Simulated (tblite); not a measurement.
## Rb₂PtC₂: single-point calculation

- system: Rb₂PtC₂ (P-3m1, 5 atoms in the cell)
- method: GFN1-xTB tight binding on a periodic cluster of cells at the zone centre (tblite 0.8.0)

The structure derives from a Materials Project entry. The geometry comes from this level: r2SCAN (a point of a series of volumes). It belongs to a series of runs on one base structure; here: volume +12%.

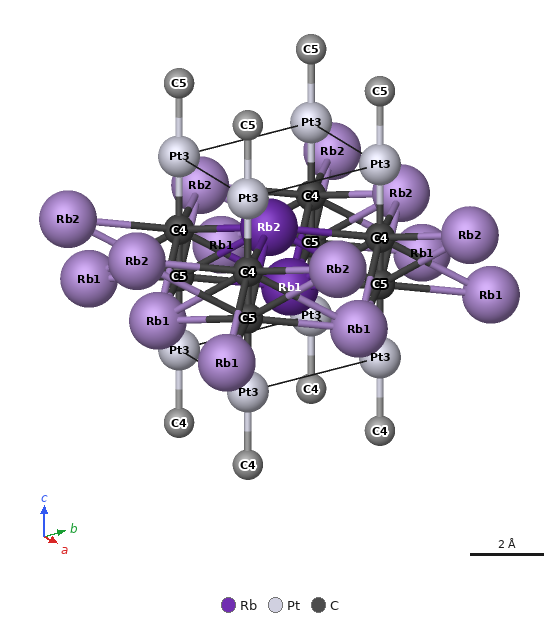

Figure 1. The structure as given in the input (ball-and-stick view of the cell of the calculation, seen slightly off an axis; neighbours outside the cell are drawn fainter; atoms are numbered from 1 in the order of the input). An atom can appear more than once, as a periodic image.

Input:
```python
import json
from ase import Atoms
from ase.build import make_supercell
from ase.units import Bohr, GPa, Hartree
from tblite.interface import Calculator

atoms = Atoms(['Rb', 'Rb', 'Pt', 'C', 'C'],
              cell=[[5.59499945, 0.0, 0.0], [-2.79749973, 4.84541166, 0.0], [0.0, 0.0, 5.42174719]],
              scaled_positions=[[0.333333333, 0.666666667, 0.280119241], [0.666666667, 0.333333333, 0.719880759], [0.0, 0.0, 0.0], [0.0, 0.0, 0.621051064], [0.0, 0.0, 0.378948936]],
              pbc=True)
cluster = make_supercell(atoms, [[2, 0, 0], [0, 2, 0], [0, 0, 2]])
calc = Calculator('GFN1-xTB', cluster.numbers, cluster.positions / Bohr, lattice=cluster.cell[:] / Bohr, periodic=cluster.pbc)
calc.set('temperature', 0.02 / Hartree)
calc.set('max-iter', 150)
res = calc.singlepoint()
levels = res.get('orbital-energies') * Hartree
nv = round(res.get('orbital-occupations').sum() / 2)
cells = len(cluster) // len(atoms)
out = {'energy_per_cell': res.get('energy') * Hartree / cells, 'homo': levels[nv - 1], 'lumo': levels[nv],
       'stress': (-res.get('virial') * Hartree / cluster.get_volume() / GPa).tolist(), 'charges': res.get('charges')[:len(atoms)].tolist(), 'electrons': 2 * nv / cells}
json.dump(out, open('results.json', 'w'))
for key, value in out.items():
    print(key, value)
```

Run on 1 thread of Arm Neoverse V2, 24 GiB of memory available, shared host.

Launched with:
```bash
python run.py
```

What the program printed:
```
------------------------------------------------------------
  cycle        total energy    energy error   density error
------------------------------------------------------------
      1     -72.75466715303  -7.3151643E+01   8.9751559E-01
      2     -16.59354115825   5.6161126E+01   6.5490627E-01
      3      4026.145117747   4.0427387E+03   3.0377514E+00
      4     -64.78807948462  -4.0909332E+03   1.8030068E-01
      5     -74.90719808513  -1.0119119E+01   6.9869273E-02
      6     -69.79091838415   5.1162797E+00   1.2117228E-01
      7     -72.33004539545  -2.5391270E+00   7.4616753E-02
      8     -74.62080341121  -2.2907580E+00   3.4247393E-02
      9     -74.97412287907  -3.5331947E-01   2.2213081E-02
     10     -73.72639594712   1.2477269E+00   5.4260372E-02
     11     -75.19441064957  -1.4680147E+00   6.5695596E-03
     12     -75.20264884659  -8.2381970E-03   5.0641881E-03
     13     -75.21517200154  -1.2523155E-02   8.6259137E-04
     14     -75.21553486496  -3.6286342E-04   8.0937121E-05
     15     -75.21553669949  -1.8345254E-06   2.5075667E-05
     16     -75.21553613111   5.6837925E-07   3.7948225E-05
     17     -75.21553525297   8.7813849E-07   5.4924819E-05
     18     -75.21553638637  -1.1333961E-06   2.7625984E-05
     19     -75.21553677083  -3.8446809E-07   1.0947563E-06
------------------------------------------------------------

 total:                                   0.825 sec
energy_per_cell -255.83987576264465
homo 30.05375533686698
lumo 31.210364970120185
stress [[-2.403736069435796, -0.010604969166754678, 0.0006176796957727143], [-0.010604969166754588, -2.4159812714540148, 0.0014678100581139444], [0.0006176796957726413, 0.0014678100581139862, -11.343177219343826]]
charges [0.5586181318378165, 0.5619906626599085, -0.6147309579731894, -0.25283451385019395, -0.25201822555729314]
electrons 20.0
```

Key numbers:

```tsv
quantity	value
outcome	converged
space group (tolerance 0.01 Å)	P-3m1 (164)
electrons treated	20
total energy	−255.8399 eV
band gap	1.16 eV
pressure	−5.39 GPa
wall time	1.3 s
peak memory	0.098 GiB
```
